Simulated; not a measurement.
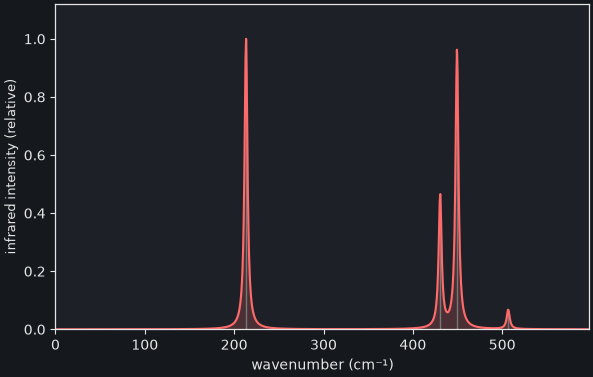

The figure shows the infrared spectrum of the zone-centre phonons. Lines are broadened by Lorentzians of 4 cm⁻¹ full width; the spectrum is scaled to its strongest line. These are zero-field (TO) frequencies; inactive modes don't show.

Computed with an electronic-structure code: perturbation theory at the zone centre of a relaxed insulator, optical modes (intensities summed over a level), dielectric tensors and Born charges, a negative frequency is imaginary, spin-unpolarised plane waves. Level: PBEsol.

### For which of these solids was it computed?
A. Li₂ZrN₂, P-3m1 (No. 164), 10.0 Å³/atom
B. CaC₂, C2/m (No. 12), 15.6 Å³/atom
C. PNO, Cc (No. 9), 12.7 Å³/atom
D. MgAl₂C₂, P-3m1 (No. 164), 11.4 Å³/atom

A, Li₂ZrN₂: strongest line at 213.2, highest clear line at 506.7 cm⁻¹. The others give: MgAl₂C₂, strongest line at 648.1, highest clear line at 648.1 cm⁻¹; PNO, strongest line at 1248.2, highest clear line at 1276.5 cm⁻¹; CaC₂, strongest line at 255.2, highest clear line at 303.0 cm⁻¹.

For Li₂ZrN₂, limits of the calculation: response not fully shown to be converged on the k mesh.

For MgAl₂C₂, limits of the calculation: response not fully shown to be converged on the k mesh.

Timing: 4 timed runs behind this (PBEsol phonon) took 16 to 99 s of wall time each, on 4 threads of various AMD EPYC, Arm Neoverse and Intel Xeon processors. Launch command: `dft run input.yaml --threads 4 --pin off --max-ram 5529MiB --backend cpu --events-out ev --progress --plain --runs-dir out`. The hosts were shared, and the program was a development build.
